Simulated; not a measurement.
# Geometry relaxation, with input and output: ZrSe2 (part 2 of 2)

Continued. System: ZrSe2 (slab, 6 atoms in the cell). Method: DFT PBE+D3(BJ), scalar-relativistic, plane waves, PAW, PAW set soft_1, no spin polarisation; cutoff 420 eV, 9×9×1 k-mesh, Gaussian smearing of 0.05 eV. The structure derives from an entry of the Crystallography Open Database. The input holds or restrains some coordinates. Forces given for the steps count only the free coordinates.

Geometry of the input (Å; fractional positions):
```
3.7546  0.0000  0.0000
-1.8773  3.2516  0.0000
0.0000  0.0000  23.8752
Se 0.6667  0.3333  0.1885
Zr 0.0000  0.0000  0.2553
Se 0.3333  0.6667  0.3218
Se 0.5000  1.3333  0.4554
Zr 1.1667  1.6667  0.5219
Se 0.8333  1.0000  0.5887
```

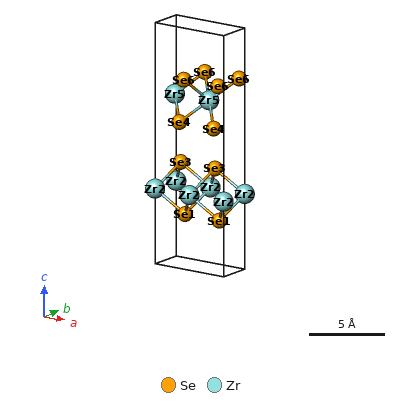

*The geometry at step 2 of the log (ball-and-stick view of the 2 × 1 repeat of the cell, with the vacuum cut short, seen slightly off an axis; atoms are numbered from 1 in the order of the input).*

**What the program printed, continued**
```
SCF iter   1: F=—  HF=-30254.121586 eV  |F-HF|=—  |Δ(HF+E_count)|=         —  Δρ=3.54e-3  dr2=3.59e-2  ethr=4.07e-4  p=0.006 e·Å  D=3.46e-3 V/Å  ΔV_dip=-0.08 eV  dr2_dipole=2.38e-3  V_vac-E_F(+/−)=5.31/5.40 eV  ⟨swp⟩=3.9  Hψ=4438  notcnv=0  defer=117
efield: sawtooth ramp at fractional position 0.8686 (handed on by an earlier solve), width 0.0400; the density the first Hamiltonian is built on has a dipole p = 0.006 e·Å; the dipole correction subtracts the counter field D = 3.46e-3 V/Å, which shifts the + side's vacuum level by -0.08 eV against the − side's; the planar-averaged density in the ramp window peaks in size at 9.1e-6 e/Å³
preconditioner: auto → Resta (q_TF=auto, 2.235 Å⁻¹)  ε∞=3.6  [insulator: Δε(μ)=0.288 eV  Ē_g=7.658 eV  σ=0.050 eV  W_gap=1.00  n_scr=70 (ndim 8)  ℏωp=12.3 eV  f_vac=0.483  D(μ)=0.00/eV (n_scr^D=0)  ε∞_Penn≈3.6  vacuum switching on, ρ_ref=4.3e-3 e/Å³]
SCF iter   2: F=—  HF=-30254.119302 eV  |F-HF|=—  |Δ(HF+E_count)|=   2.28e-3  Δρ=1.79e-3  dr2=1.18e-2  ethr=4.08e-5  p=-0.007 e·Å  D=-4.09e-3 V/Å  ΔV_dip=0.10 eV  dr2_dipole=1.99e-3  V_vac-E_F(+/−)=5.44/5.35 eV  ⟨swp⟩=2.0  Hψ=2832  notcnv=0  defer=117
SCF iter   3: F=—  HF=-30254.118915 eV  |F-HF|=—  |Δ(HF+E_count)|=   3.87e-4  Δρ=1.15e-3  dr2=6.11e-3  ethr=1.34e-5  p=0.006 e·Å  D=3.66e-3 V/Å  ΔV_dip=-0.09 eV  dr2_dipole=1.00e-3  V_vac-E_F(+/−)=5.30/5.39 eV  ⟨swp⟩=2.0  Hψ=3051  notcnv=0  defer=117
SCF iter   4: F=—  HF=-30254.118673 eV  |F-HF|=—  |Δ(HF+E_count)|=   2.42e-4  Δρ=2.14e-4  dr2=2.46e-4  ethr=6.94e-6  p=0.002 e·Å  D=1.20e-3 V/Å  ΔV_dip=-0.03 eV  dr2_dipole=7.94e-5  V_vac-E_F(+/−)=5.33/5.36 eV  ⟨swp⟩=2.0  Hψ=2522  notcnv=0  defer=117
SCF iter   5: F=—  HF=-30254.118660 eV  |F-HF|=—  |Δ(HF+E_count)|=   1.24e-5  Δρ=1.20e-4  dr2=5.16e-5  ethr=2.80e-7  p=0.004 e·Å  D=2.31e-3 V/Å  ΔV_dip=-0.06 eV  dr2_dipole=5.64e-6  V_vac-E_F(+/−)=5.32/5.38 eV  ⟨swp⟩=2.1  Hψ=2621  notcnv=0  defer=117
SCF iter   6: F=—  HF=-30254.118734 eV  |F-HF|=—  |Δ(HF+E_count)|=   7.43e-5  Δρ=5.20e-5  dr2=1.89e-5  ethr=5.86e-8  p=0.003 e·Å  D=2.16e-3 V/Å  ΔV_dip=-0.05 eV  dr2_dipole=1.21e-6  V_vac-E_F(+/−)=5.32/5.37 eV  ⟨swp⟩=2.2  Hψ=2718  notcnv=0  defer=117
SCF iter   7: F=—  HF=-30254.118733 eV  |F-HF|=—  |Δ(HF+E_count)|=   1.39e-6  Δρ=1.45e-5  dr2=1.03e-6  ethr=2.14e-8  p=0.004 e·Å  D=2.35e-3 V/Å  ΔV_dip=-0.06 eV  dr2_dipole=8.62e-9  V_vac-E_F(+/−)=5.32/5.37 eV  ⟨swp⟩=2.0  Hψ=2517  notcnv=0  defer=117
SCF iter   8: F=—  HF=-30254.118733 eV  |F-HF|=—  |Δ(HF+E_count)|=   2.19e-7  Δρ=5.93e-6  dr2=1.79e-7  ethr=1.17e-9  p=0.004 e·Å  D=2.40e-3 V/Å  ΔV_dip=-0.06 eV  dr2_dipole=5.24e-9  V_vac-E_F(+/−)=5.32/5.37 eV  ⟨swp⟩=2.3  Hψ=2908  notcnv=0  defer=117
SCF iter   9: F=-30254.118733 eV  HF=-30254.118733 eV  |F-HF|=7.64e-9  |Δ(HF+E_count)|=   8.68e-8  Δρ=2.23e-6  dr2=2.91e-8  ethr=1.14e-10  p=0.004 e·Å  D=2.43e-3 V/Å  ΔV_dip=-0.06 eV  dr2_dipole=1.70e-10  V_vac-E_F(+/−)=5.31/5.37 eV  ⟨swp⟩=12.0  Hψ=9632  notcnv=0
SCF 3 converged in 9 iterations: F = -30254.118733 eV  dr2 = 2.91e-8
relax step   3: F+E_penalty+E_count = -30254.11873329 eV  Δ(F+E_penalty+E_count) = -3.926e-3 eV  max|allowed force component| = 7.468e-3 eV/Å  Δτ_max = 0.0931 Å  (9 SCF iters, dr2 threshold 1.00e-7 eV, accepted)
SCF iter   1: F=—  HF=-30254.119807 eV  |F-HF|=—  |Δ(HF+E_count)|=         —  Δρ=1.94e-3  dr2=9.87e-3  ethr=1.16e-4  p=0.004 e·Å  D=2.44e-3 V/Å  ΔV_dip=-0.06 eV  dr2_dipole=7.76e-4  V_vac-E_F(+/−)=5.31/5.37 eV  ⟨swp⟩=3.3  Hψ=4044  notcnv=0  defer=117
efield: sawtooth ramp at fractional position 0.8686 (handed on by an earlier solve), width 0.0400; the density the first Hamiltonian is built on has a dipole p = 0.004 e·Å; the dipole correction subtracts the counter field D = 2.44e-3 V/Å, which shifts the + side's vacuum level by -0.06 eV against the − side's; the planar-averaged density in the ramp window peaks in size at 4.7e-6 e/Å³
preconditioner: auto → Resta (q_TF=auto, 2.235 Å⁻¹)  ε∞=3.6  [insulator: Δε(μ)=0.293 eV  Ē_g=7.669 eV  σ=0.050 eV  W_gap=1.00  n_scr=70 (ndim 8)  ℏωp=12.3 eV  f_vac=0.484  D(μ)=0.00/eV (n_scr^D=0)  ε∞_Penn≈3.6  vacuum switching on, ρ_ref=4.3e-3 e/Å³]
SCF iter   2: F=—  HF=-30254.119310 eV  |F-HF|=—  |Δ(HF+E_count)|=   4.97e-4  Δρ=9.75e-4  dr2=3.34e-3  ethr=1.12e-5  p=0.011 e·Å  D=6.69e-3 V/Å  ΔV_dip=-0.16 eV  dr2_dipole=8.21e-4  V_vac-E_F(+/−)=5.24/5.40 eV  ⟨swp⟩=2.0  Hψ=2818  notcnv=0  defer=117
SCF iter   3: F=—  HF=-30254.119237 eV  |F-HF|=—  |Δ(HF+E_count)|=   7.26e-5  Δρ=6.32e-4  dr2=1.97e-3  ethr=3.79e-6  p=0.003 e·Å  D=1.65e-3 V/Å  ΔV_dip=-0.04 eV  dr2_dipole=4.58e-4  V_vac-E_F(+/−)=5.32/5.36 eV  ⟨swp⟩=2.0  Hψ=2909  notcnv=0  defer=117
SCF iter   4: F=—  HF=-30254.119130 eV  |F-HF|=—  |Δ(HF+E_count)|=   1.08e-4  Δρ=1.09e-4  dr2=5.25e-5  ethr=2.24e-6  p=0.005 e·Å  D=3.17e-3 V/Å  ΔV_dip=-0.08 eV  dr2_dipole=1.55e-5  V_vac-E_F(+/−)=5.30/5.38 eV  ⟨swp⟩=2.0  Hψ=2497  notcnv=0  defer=117
SCF iter   5: F=—  HF=-30254.119118 eV  |F-HF|=—  |Δ(HF+E_count)|=   1.16e-5  Δρ=6.01e-5  dr2=2.38e-5  ethr=5.96e-8  p=0.004 e·Å  D=2.59e-3 V/Å  ΔV_dip=-0.06 eV  dr2_dipole=2.51e-6  V_vac-E_F(+/−)=5.31/5.37 eV  ⟨swp⟩=2.4  Hψ=2731  notcnv=0  defer=117
SCF iter   6: F=—  HF=-30254.119117 eV  |F-HF|=—  |Δ(HF+E_count)|=   9.20e-7  Δρ=2.55e-5  dr2=3.94e-6  ethr=2.70e-8  p=0.004 e·Å  D=2.59e-3 V/Å  ΔV_dip=-0.06 eV  dr2_dipole=3.63e-7  V_vac-E_F(+/−)=5.31/5.37 eV  ⟨swp⟩=2.0  Hψ=2247  notcnv=0  defer=117
SCF iter   7: F=—  HF=-30254.119156 eV  |F-HF|=—  |Δ(HF+E_count)|=   3.90e-5  Δρ=7.73e-6  dr2=4.72e-7  ethr=4.48e-9  p=0.004 e·Å  D=2.57e-3 V/Å  ΔV_dip=-0.06 eV  dr2_dipole=3.28e-8  V_vac-E_F(+/−)=5.31/5.37 eV  ⟨swp⟩=2.0  Hψ=2588  notcnv=0  defer=117
SCF iter   8: F=—  HF=-30254.119156 eV  |F-HF|=—  |Δ(HF+E_count)|=   2.14e-8  Δρ=2.60e-6  dr2=6.19e-8  ethr=5.36e-10  p=0.004 e·Å  D=2.56e-3 V/Å  ΔV_dip=-0.06 eV  dr2_dipole=3.18e-10  V_vac-E_F(+/−)=5.31/5.37 eV  ⟨swp⟩=2.0  Hψ=2683  notcnv=0  defer=117
SCF iter   9: F=-30254.119156 eV  HF=-30254.119156 eV  |F-HF|=6.44e-9  |Δ(HF+E_count)|=   1.09e-8  Δρ=8.55e-7  dr2=3.90e-9  ethr=1.02e-11  p=0.004 e·Å  D=2.54e-3 V/Å  ΔV_dip=-0.06 eV  dr2_dipole=3.72e-12  V_vac-E_F(+/−)=5.31/5.37 eV  ⟨swp⟩=10.5  Hψ=11289  notcnv=0
SCF 4 converged in 9 iterations: F = -30254.119156 eV  dr2 = 3.90e-9
relax step   4: F+E_penalty+E_count = -30254.11915635 eV  Δ(F+E_penalty+E_count) = -4.231e-4 eV  max|allowed force component| = 8.455e-3 eV/Å  Δτ_max = 0.0517 Å  (9 SCF iters, accepted)
SCF iter   1: F=—  HF=-30254.119166 eV  |F-HF|=—  |Δ(HF+E_count)|=         —  Δρ=3.05e-4  dr2=2.57e-4  ethr=2.82e-6  p=0.004 e·Å  D=2.54e-3 V/Å  ΔV_dip=-0.06 eV  dr2_dipole=2.12e-5  V_vac-E_F(+/−)=5.31/5.37 eV  ⟨swp⟩=2.1  Hψ=3715  notcnv=0  defer=117
efield: sawtooth ramp at fractional position 0.8686 (handed on by an earlier solve), width 0.0400; the density the first Hamiltonian is built on has a dipole p = 0.004 e·Å; the dipole correction subtracts the counter field D = 2.54e-3 V/Å, which shifts the + side's vacuum level by -0.06 eV against the − side's; the planar-averaged density in the ramp window peaks in size at 5.3e-6 e/Å³
preconditioner: auto → Resta (q_TF=auto, 2.235 Å⁻¹)  ε∞=3.6  [insulator: Δε(μ)=0.297 eV  Ē_g=7.667 eV  σ=0.050 eV  W_gap=1.00  n_scr=70 (ndim 8)  ℏωp=12.3 eV  f_vac=0.484  D(μ)=0.00/eV (n_scr^D=0)  ε∞_Penn≈3.6  vacuum switching on, ρ_ref=4.3e-3 e/Å³]
SCF iter   2: F=—  HF=-30254.119153 eV  |F-HF|=—  |Δ(HF+E_count)|=   1.37e-5  Δρ=1.53e-4  dr2=8.67e-5  ethr=2.92e-7  p=0.003 e·Å  D=1.83e-3 V/Å  ΔV_dip=-0.04 eV  dr2_dipole=1.96e-5  V_vac-E_F(+/−)=5.33/5.37 eV  ⟨swp⟩=2.0  Hψ=2742  notcnv=0  defer=117
SCF iter   3: F=—  HF=-30254.119143 eV  |F-HF|=—  |Δ(HF+E_count)|=   9.75e-6  Δρ=1.00e-4  dr2=4.57e-5  ethr=9.85e-8  p=0.004 e·Å  D=2.58e-3 V/Å  ΔV_dip=-0.06 eV  dr2_dipole=9.37e-6  V_vac-E_F(+/−)=5.31/5.37 eV  ⟨swp⟩=2.0  Hψ=2912  notcnv=0  defer=117
SCF iter   4: F=—  HF=-30254.119141 eV  |F-HF|=—  |Δ(HF+E_count)|=   1.49e-6  Δρ=1.76e-5  dr2=1.50e-6  ethr=5.19e-8  p=0.004 e·Å  D=2.36e-3 V/Å  ΔV_dip=-0.06 eV  dr2_dipole=4.98e-7  V_vac-E_F(+/−)=5.32/5.37 eV  ⟨swp⟩=2.0  Hψ=2516  notcnv=0  defer=117
SCF iter   5: F=—  HF=-30254.119181 eV  |F-HF|=—  |Δ(HF+E_count)|=   3.96e-5  Δρ=9.89e-6  dr2=4.83e-7  ethr=1.70e-9  p=0.004 e·Å  D=2.45e-3 V/Å  ΔV_dip=-0.06 eV  dr2_dipole=4.71e-8  V_vac-E_F(+/−)=5.31/5.37 eV  ⟨swp⟩=2.2  Hψ=2697  notcnv=0  defer=117
SCF iter   6: F=—  HF=-30254.119181 eV  |F-HF|=—  |Δ(HF+E_count)|=   2.43e-8  Δρ=4.28e-6  dr2=9.43e-8  ethr=5.49e-10  p=0.004 e·Å  D=2.45e-3 V/Å  ΔV_dip=-0.06 eV  dr2_dipole=6.10e-10  V_vac-E_F(+/−)=5.31/5.37 eV  ⟨swp⟩=2.0  Hψ=2495  notcnv=0  defer=117
SCF iter   7: F=-30254.119181 eV  HF=-30254.119181 eV  |F-HF|=4.22e-9  |Δ(HF+E_count)|=   3.22e-9  Δρ=1.18e-6  dr2=7.75e-9  ethr=1.02e-11  p=0.004 e·Å  D=2.45e-3 V/Å  ΔV_dip=-0.06 eV  dr2_dipole=3.19e-10  V_vac-E_F(+/−)=5.31/5.37 eV  ⟨swp⟩=9.0  Hψ=10049  notcnv=0
SCF 5 converged in 7 iterations: F = -30254.119181 eV  dr2 = 7.75e-9
relax step   5: F+E_penalty+E_count = -30254.11918094 eV  Δ(F+E_penalty+E_count) = -2.459e-5 eV  max|allowed force component| = 1.150e-3 eV/Å  Δτ_max = 0.0083 Å  (7 SCF iters, accepted)
SCF converged after 7 iterations
Free energy (F): -30254.119181 eV
Harris-Foulkes:  -30254.119181 eV  (|F-HF|=4.22e-9)
Internal energy: -30254.119181 eV  (E = F + TS)
E sigma→0 (E₀):  -30254.119181 eV
Entropy (-TS):   -0.000000 eV (-0.000 meV/atom)
Fermi energy:    2.068160 eV
Dipole field:    D = 0.002434 V/Å  (p = 0.003921 e·Å, saw-weighted, corrected)
Work function:   Φ+ = 5.3141 eV   Φ− = 5.3722 eV
Levels:          The Fermi level and band energies are counted from a zero that moves with the ramp; work functions are not
--- Per-component energies (eV) ---
  E_band       = -2395.607628
  E_kinetic    = 1075.099265
  E_local      = -70159.245386  (includes V_loc(G=0)·N_el)
  E_nonlocal   = -1272.312897
  E_hartree    = 34814.935928
  E_xc         = -652.022049
  E_vxc        = -729.802169  (∫ρ·V_xc dr)
  E_paw        = -14446.604428  (= ΣΔE_a)
  E_vpaw       = -939.221453  (= ΣTr[D̂ρ^β])
  E_aug_tail   = -0.001560  (compensation charges beyond the density's cutoff)
  E_efield     = 0.000005  (sawtooth field / dipole correction)
  E_vefield    = 0.014389  (∫n·V_field dr)
  E_ewald      = 20388.002371
  E_disp       = -1.970430  (pairwise vdW)
  E_smearing   = -0.000000  (= −TS)
  E_closure    = 0.000000  (closes the sum)
  Σ components = -30254.119181   (vs F -30254.119181, Δ=0.00e0)
--- Forces (eV/Å), atoms counted from 1 ---
  atom   1  Se    -0.00433814     0.00476712     0.00121861
  atom   2  Zr    -0.00833035     0.00001732    -0.00083887
  atom   3  Se    -0.02854228     0.02022321    -0.00015948
  atom   4  Se     0.03654798    -0.01924429     0.00065498
  atom   5  Zr    -0.00504028    -0.00203944    -0.00114951
  atom   6  Se     0.00970261    -0.00372393     0.00027634
  max |Σ_I F_I| component: 2.07e-6 eV/Å
--- Band table (eV; the first three rows and the last of 41) ---
  k-point 0: bands = ["-47.5867", "-47.5341", "-45.0685", "-45.0673", "-45.0635", "-45.0588", "-45.0569", "-45.0290", "-45.0260", "-45.0231", "-45.0191", "-45.0168", "-45.0144", "-45.0140", "-45.0078", "-45.0072", "-45.0068", "-44.9572", "-44.9569", "-44.9507", "-44.9502", "-44.9496", "-25.6340", "-25.5823", "-25.5188", "-25.5170", "-25.4665", "-25.4638", "-11.2966", "-11.1180", "-10.4040", "-10.1983", "-2.6630", "-2.0337", "-0.6898", "-0.6778", "-0.6279", "-0.6200", "0.1660", "1.2302", "1.7677", "1.8238", "1.8758", "1.9255", "2.9454", "2.9469", "2.9977", "2.9985", "3.4255", "3.6842", "6.2115", "6.3075", "6.3639"]
  k-point 1: bands = ["-47.5854", "-47.5328", "-45.0683", "-45.0673", "-45.0635", "-45.0587", "-45.0569", "-45.0289", "-45.0259", "-45.0230", "-45.0190", "-45.0167", "-45.0143", "-45.0139", "-45.0078", "-45.0072", "-45.0068", "-44.9571", "-44.9569", "-44.9506", "-44.9502", "-44.9495", "-25.6283", "-25.5767", "-25.5412", "-25.5236", "-25.4896", "-25.4697", "-11.1858", "-11.0086", "-10.3895", "-10.1976", "-2.5089", "-1.9010", "-1.0898", "-0.9040", "-0.6235", "-0.5698", "0.5883", "0.8337", "0.9793", "1.3733", "1.4242", "1.4998", "2.9909", "3.0427", "3.3894", "3.4409", "3.6810", "4.0117", "5.6780", "5.8040", "6.2106"]
  k-point 2: bands = ["-47.5820", "-47.5294", "-45.0680", "-45.0673", "-45.0634", "-45.0585", "-45.0569", "-45.0288", "-45.0257", "-45.0229", "-45.0190", "-45.0166", "-45.0142", "-45.0136", "-45.0078", "-45.0071", "-45.0067", "-44.9569", "-44.9566", "-44.9505", "-44.9502", "-44.9494", "-25.6153", "-25.5999", "-25.5632", "-25.5486", "-25.5366", "-25.4827", "-10.8956", "-10.7240", "-10.3449", "-10.1915", "-2.1508", "-1.6825", "-1.4999", "-1.2104", "-0.5355", "-0.5050", "-0.4700", "-0.4013", "0.8451", "0.9465", "0.9944", "1.2902", "2.7116", "2.7812", "3.9601", "4.0139", "4.1004", "4.4001", "5.3879", "5.7994", "6.1725"]
  k-point 40: bands = ["-47.5762", "-47.5236", "-45.0682", "-45.0665", "-45.0632", "-45.0583", "-45.0566", "-45.0287", "-45.0253", "-45.0228", "-45.0186", "-45.0164", "-45.0141", "-45.0129", "-45.0078", "-45.0069", "-45.0065", "-44.9569", "-44.9559", "-44.9505", "-44.9500", "-44.9492", "-25.6909", "-25.6387", "-25.5889", "-25.5698", "-25.5376", "-25.5162", "-10.4582", "-10.2940", "-10.1560", "-10.0528", "-2.3873", "-2.2313", "-1.7403", "-1.4450", "-1.0167", "-0.7040", "-0.6240", "-0.3856", "0.1037", "0.2311", "0.3116", "0.6443", "2.7373", "2.8795", "4.1998", "4.3115", "4.7542", "4.8152", "5.9564", "6.0280", "6.7552"]
--- Relaxed structure (5 steps of the walk, 4 accepted, 0 SCFs on fresh bases) ---
  F+E_penalty+E_count = -30254.11918094 eV   max|allowed force component| = 1.150e-3 eV/Å
  atoms:
    - { symbol: Se, position: [0.6666666666999999, 0.33333333330000003, 0.18847996760000002] }
    - { symbol: Zr, position: [0.0, 0.0, 0.25525983259663193] }
    - { symbol: Se, position: [0.33333333330000003, 0.6666666667, 0.32181218025993824] }
    - { symbol: Se, position: [0.5000000000000002, 1.3333333333000001, 0.4497071576091414] }
    - { symbol: Zr, position: [1.1666666667, 1.6666666667000003, 0.5162964910325739] }
    - { symbol: Se, position: [0.8333333332999999, 1.0, 0.583034522504563] }
```

**Trajectory as extended XYZ (Å, eV, eV/Å), 5 frames, from step=1 to step=5**
```
6
Lattice="3.7546 0.0000 0.0000 -1.8773 3.2516 0.0000 0.0000 0.0000 23.8752" Properties=species:S:1:pos:R:3:forces:R:3 step=1 energy=-30254.11481
Se    1.8773    1.0839    4.5000   -0.0037   0.0034   0.0016
Zr    0.0000    0.0000    6.0945   -0.0042   0.0001   0.0020
Se    0.0000    2.1677    7.6828   -0.0197   0.0132   0.0562
Se   -0.6258    4.3355   10.8719    0.0235  -0.0128  -0.0603
Zr    1.2515    5.4193   12.4603   -0.0025  -0.0010   0.0064
Se    1.2515    3.2516   14.0547    0.0066  -0.0028  -0.0059
6
Lattice="3.7546 0.0000 0.0000 -1.8773 3.2516 0.0000 0.0000 0.0000 23.8752" Properties=species:S:1:pos:R:3:forces:R:3 step=2 energy=-30254.11297 accepted=F
Se    1.8773    1.0839    4.5000   -0.0044   0.0057   0.1768
Zr    0.0000    0.0000    6.1119   -0.0132   0.0005  -0.0153
Se    0.0000    2.1677    7.7177   -0.0362   0.0266  -0.2175
Se   -0.6258    4.3355   10.6770    0.0484  -0.0251   0.1547
Zr    1.2515    5.4193   12.2785   -0.0068  -0.0034  -0.0337
Se    1.2515    3.2516   13.8773    0.0122  -0.0043  -0.0651
6
Lattice="3.7546 0.0000 0.0000 -1.8773 3.2516 0.0000 0.0000 0.0000 23.8752" Properties=species:S:1:pos:R:3:forces:R:3 step=3 energy=-30254.11873
Se    1.8773    1.0839    4.5000   -0.0041   0.0043   0.0226
Zr    0.0000    0.0000    6.0965   -0.0070   0.0001  -0.0008
Se    0.0000    2.1677    7.6872   -0.0257   0.0179  -0.0019
Se   -0.6258    4.3355   10.7788    0.0323  -0.0172  -0.0058
Zr    1.2515    5.4193   12.3697   -0.0041  -0.0017  -0.0067
Se    1.2515    3.2516   13.9638    0.0087  -0.0034  -0.0075
6
Lattice="3.7546 0.0000 0.0000 -1.8773 3.2516 0.0000 0.0000 0.0000 23.8752" Properties=species:S:1:pos:R:3:forces:R:3 step=4 energy=-30254.11916
Se    1.8773    1.0839    4.5000   -0.0044   0.0049   0.0061
Zr    0.0000    0.0000    6.0949   -0.0087   0.0000  -0.0024
Se    0.0000    2.1677    7.6842   -0.0293   0.0208  -0.0085
Se   -0.6258    4.3355   10.7285    0.0376  -0.0198   0.0082
Zr    1.2515    5.4193   12.3188   -0.0052  -0.0021  -0.0032
Se    1.2515    3.2516   13.9121    0.0100  -0.0038  -0.0002
6
Lattice="3.7546 0.0000 0.0000 -1.8773 3.2516 0.0000 0.0000 0.0000 23.8752" Properties=species:S:1:pos:R:3:forces:R:3 step=5 energy=-30254.11918
Se    1.8773    1.0839    4.5000   -0.0043   0.0048   0.0012
Zr    0.0000    0.0000    6.0944   -0.0083   0.0000  -0.0008
Se    0.0000    2.1677    7.6833   -0.0285   0.0202  -0.0002
Se   -0.6258    4.3355   10.7369    0.0365  -0.0192   0.0007
Zr    1.2515    5.4193   12.3267   -0.0050  -0.0020  -0.0011
Se    1.2515    3.2516   13.9201    0.0097  -0.0037   0.0003
```

**Key numbers**

```csv
quantity,value
outcome,converged under the restraints of the input
electrons treated,88
free energy,−30254.1192 eV
"work function, top face",5.31 eV
"work function, bottom face",5.37 eV
Fermi energy,2.068 eV
gap on the k-point mesh,0.30 eV
final volume,291.48 Å³
work function (upper face),5.31 eV
"largest force (length of the vector) at the end, held atoms and coordinates included",0.041 eV/Å
hardware,"2 threads of AMD EPYC (Zen 3), 32 GiB of memory available, shared host"
wall time,3 min (CPU time 5.9 min)
peak memory,0.86 GiB
```
